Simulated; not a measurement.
LiB24P24 (cell with a defect)

LiB24P24 (cell with a defect), 49 atoms, a = 8.31 Å, b = 8.31 Å, c = 8.31 Å, α = 83.63°, β = 83.63°, γ = 83.63°.

Spin-polarised.

Theory: DFT PBE, scalar-relativistic, plane waves, PAW.

Core electrons are frozen (PAW), and the valence fields are smoothed inside the atomic spheres.

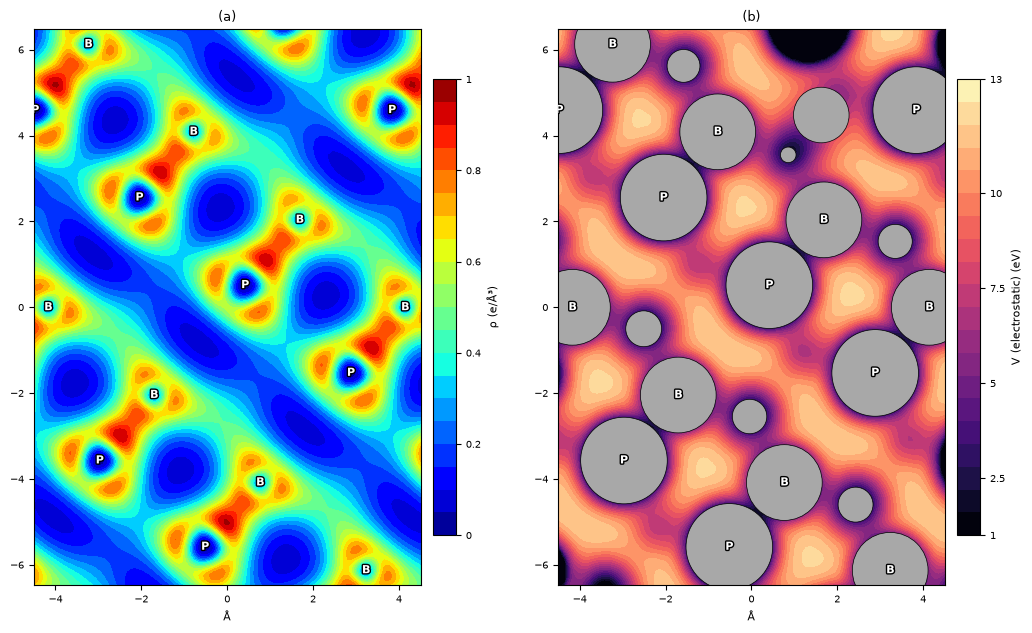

Figure 1. (a) valence charge density (pseudo); (b) electrostatic potential (local pseudopotential plus Hartree) felt by an electron on the (101̄) plane of the calculation cell. Grey discs cover the atomic cores in the potential map.

Read the bonding off the picture.

Answer.
- The section cuts through B and P sites.
- Atoms just off the plane (B, 0.9 Å away, P, 0.9 Å away and Li, 0.9 Å away) can leave unmarked features too.
- B–P (1.97 Å): ρ at the midpoint is about 0.88 e/Å³.
- Between the atoms the lowest density in this plane is 0.07 e/Å³.
- Outside the cores the potential energy rises away from the atoms and is highest about 1.8 Å from the nearest atoms; its zero is arbitrary.

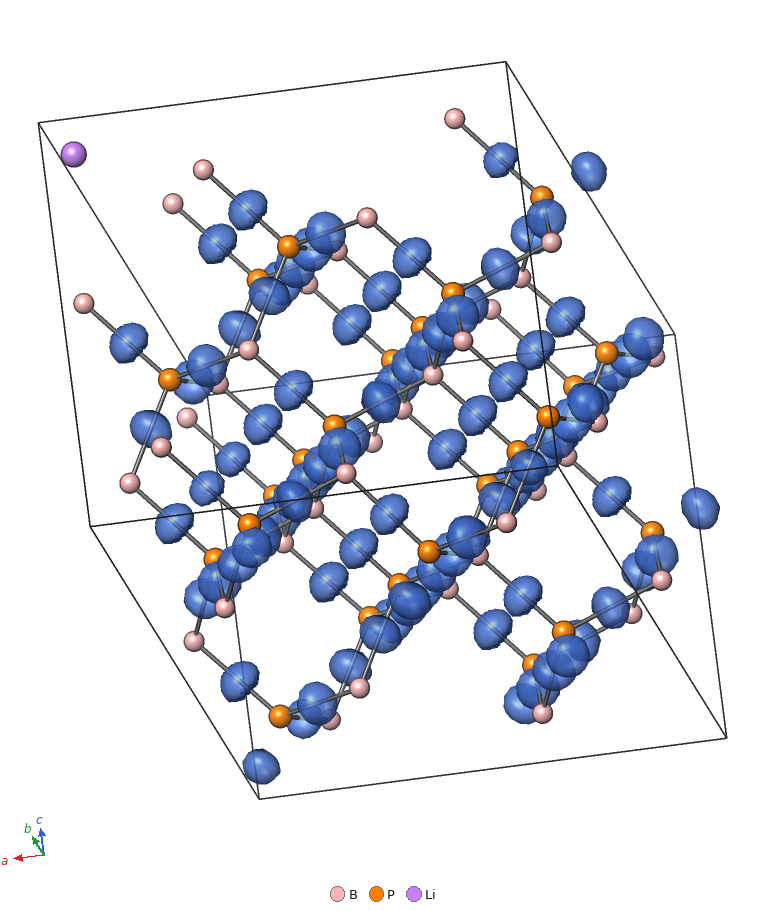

Figure 2. Isosurface of the ELF at 0.9 (blue), seen at an oblique angle. Core shells and regions of very low density are left out. Sticks mark near contacts.

Describe the localisation domains.

Answer. At this value the surface marks out 96 regions between bonded B–P atoms, counted in one cell of 49 atoms. Any copies at cell faces, edges or corners count once. Profiles from the grid: B–P (1.94 Å): the ELF peaks at about 0.95 between the atoms. Li–P (2.26 Å): the ELF peaks at about 0.65 in the valence shell of P, 0.9 Å from its nucleus, and is about 0.50 at the midpoint.

Does the calculation give a band gap?

Answer. It has no gap at the Fermi level in this calculation.

Cost: a run of the PBE relaxation behind this (49 atoms in its input) took 2.2 min (wall time) on 4 threads of Arm Neoverse V1, with a peak memory of 1.8 GiB. Command: `dft run input.yaml --threads 4 --pin off --max-ram 6144MiB --backend cpu --events-out ev --progress --plain --runs-dir out`. The host was shared, so the time is rough. The program was a development build.
